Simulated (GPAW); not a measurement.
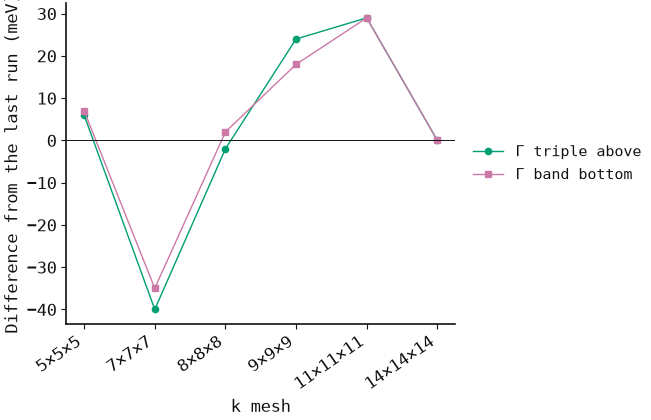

Levels of bcc Zr, space group Im-3m (No. 229), 1 atom in the primitive cell (cubic a = 3.620 Å), a metal, as the k mesh is raised at fixed smearing. Each is counted from the Fermi level of its run and named by k point, degeneracy (spin aside) and its side in the last run; the band bottom is the lowest valence level above the core-like shells. Method: PBE, GPAW PAW data sets (gpaw-data 1.2.1), no spin polarisation, no spin-orbit coupling, 600 eV cutoff, Fermi-Dirac smearing of 0.05 eV (GPAW 26.7.0).

> How do these levels converge with the mesh?

They move together: their mean lies up to 38 meV from that of the last run, and each level follows the mean within 3 meV. So it is mostly the Fermi level that moves: it is fixed by counting states on the mesh. The last step, from 11×11×11 to 14×14×14, still moves them by up to 29 meV.

| k mesh | Γ triple above (eV) | Γ band bottom (eV) |
| --- | --- | --- |
| 5×5×5 | 1.111 | −5.338 |
| 7×7×7 | 1.065 | −5.380 |
| 8×8×8 | 1.103 | −5.343 |
| 9×9×9 | 1.129 | −5.327 |
| 11×11×11 | 1.134 | −5.316 |
| 14×14×14 | 1.105 | −5.345 |

This isn't the form of Zr at room conditions, which is hcp.

Cost: 6 timed runs behind this took 3.7 to 21 s of wall time each (median 7.8 s), on one thread of Arm Neoverse V1. The hosts were shared with other jobs, which can slow a run.
